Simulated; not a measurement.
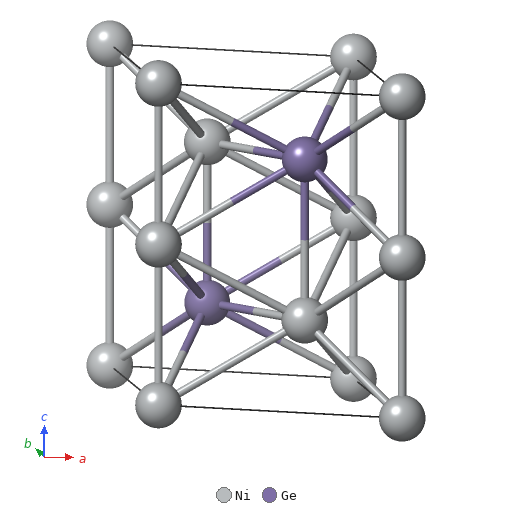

System: Ni₂Ge, space group P6_3/mmc (No. 194). The picture shows the cell.

The given structure:
```
CELL_PARAMETERS angstrom
3.97196 0.00000 0.00000
-1.98598 3.43982 0.00000
0.00000 0.00000 5.01406
ATOMIC_POSITIONS crystal
Ni 0.66667 0.33333 0.25000
Ni 0.33333 0.66667 0.75000
Ni 0.00000 0.00000 0.00000
Ni 0.00000 0.00000 0.50000
Ge 0.66667 0.33333 0.75000
Ge 0.33333 0.66667 0.25000
```

Method: one atom of a crystal moved along a line, all else fixed, by plane-wave density functional theory with PAW datasets, free energies less that of the undisturbed cell, pressure positive in compression; scalar-relativistic. Level: PBEsol, no spin polarisation.

```tsv
setting	value
wave cutoff	420 eV
k mesh	12×12×10
occupations	Gaussian
smearing width	0.15 eV
k shift	(0, 0, 0) (mesh steps)
start	relaxed
moved atom	3
direction	(0, 0, -1) (Cartesian unit vector)
```

Predict the energy change, force along the direction (sum over moved atoms) and pressure against displacement. The displacement takes the values −0.10, −0.06, 0.00, 0.04, 0.08 Å.

The energy rises on both sides of the starting structure, which is therefore the lowest of these points. The energy change is 0.0489 eV/cell at displacement −0.10 Å and 0.0312 eV/cell at 0.08 Å; the lowest computed point is at displacement 0.00 Å (0.0000 eV/cell), and no other minimum shows among the points. The force along the direction (sum over moved atoms) falls from 0.98 eV/Å at displacement −0.10 Å to −0.78 eV/Å at 0.08 Å, and changes sign near 0.00 Å. The pressure goes from 0.484 GPa at displacement −0.10 Å to 0.325 GPa at 0.08 Å, not monotonically, with a low of 0.044 GPa at 0.00 Å.

```
displacement (Å)  energy change (eV/cell)  force along the direction (sum over moved atoms) (eV/Å)  pressure (GPa)
           -0.10                   0.0489                                                     0.98           0.484
           -0.06                   0.0175                                                     0.59           0.202
            0.00                   0.0000                                                     0.00           0.044
            0.04                   0.0078                                                    -0.39           0.114
            0.08                   0.0312                                                    -0.78           0.325
```

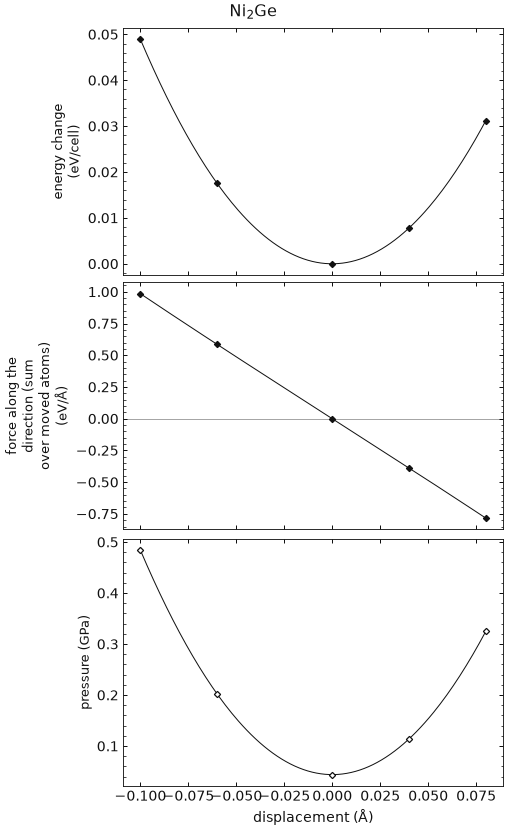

Keep in mind: no spin polarisation, a magnetic state may lie lower.

Time and hardware: 5 of the runs behind this (PBEsol single point; inputs of 6 atoms) took 27 to 50 s of wall time each (median 48 s), on one thread of Intel Xeon Platinum 8375C (Ice Lake). Launch command: `dft run input.yaml --threads 1 --pin off --max-ram 2560MiB --backend cpu --events-out ev --progress --plain --runs-dir out`. The hosts were shared with other jobs. The program was a development build.
